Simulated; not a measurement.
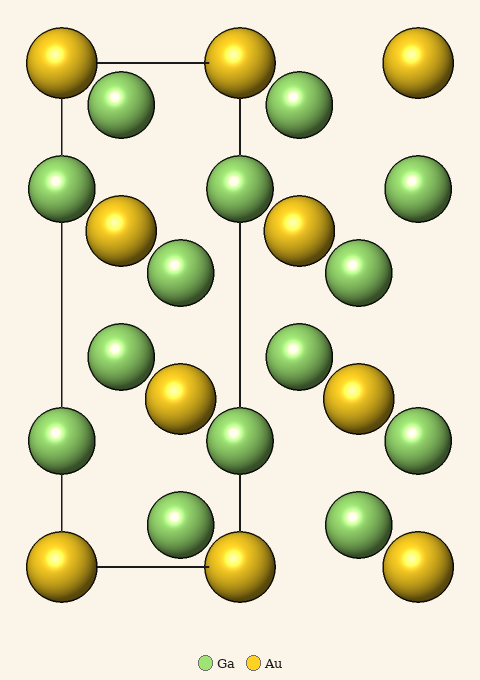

Projection along an edge of the hexagonal mesh, stacking direction [111] upwards. Every atom sits on one of the three columns of the mesh; call them A, B, C in the order in which they first turn up. The box is the hexagonal cell of the face-centred cubic lattice. The sequence starts with the first layer at or above the cell's origin.

The compound is Ga2Au, taken as the geometry relaxed at a target pressure of 2 GPa with the program, DFT PBE, scalar-relativistic, plane waves, PAW.

### Give the sequence of layers in one repeat, with element and column.

Au(A) – Ga(B) – Ga(A) – Au(B) – Ga(C) – Ga(B) – Au(C) – Ga(A) – Ga(C) (nine layers in 10.66 Å).

The run behind this (3 atoms in its input) took 11 s of wall time on one thread (processor not recorded). The program was a development build.
